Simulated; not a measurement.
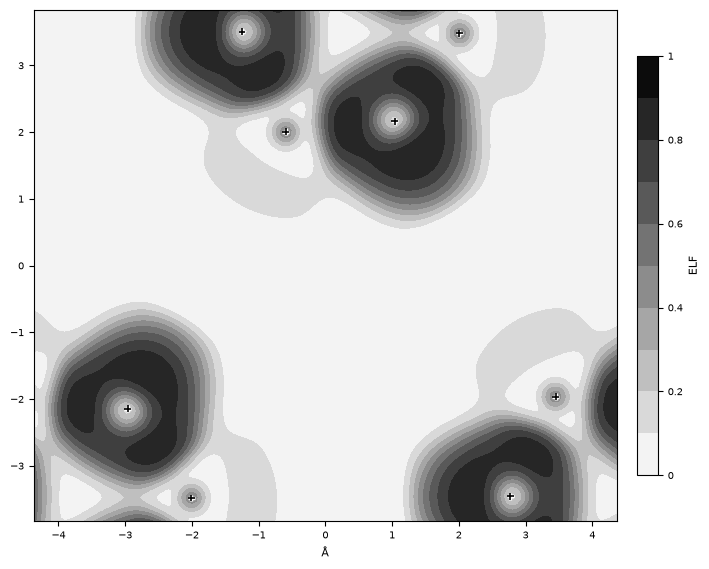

The electron localisation function on a plane through atoms (crosses mark nuclei in the plane).

Level of theory: DFT PBE, scalar-relativistic, plane waves, PAW.

Candidates:
A. Ge$_{2}$Pt, a = 5.82 Å, b = 6.27 Å, c = 3.00 Å, α = 90.00°, β = 90.00°, γ = 90.00°. Space group Pnnm.
B. SiO$_{2}$, a = 8.04 Å, b = 8.04 Å, c = 7.90 Å, α = 90.00°, β = 90.00°, γ = 120.00°. Space group R3; a cell that goes back to a database of computed crystals (as listed there, or changed since), not necessarily the ambient phase.

Which candidate gave the map?

Candidate B: SiO$_{2}$ on the (001) plane of the conventional cell, which holds Si and O. Si–O (1.64 Å): the ELF peaks at about 0.85 between the atoms, as expected for a shared but strongly polarised pair.

Run times: of two timed runs behind this (PBE single point; inputs of 6 to 9 atoms), the shorter took 10 s of wall time and the longer 33 s, on 1 to 2 threads of Arm Neoverse V2. The hosts were shared, so the times are rough. The program was a development build.
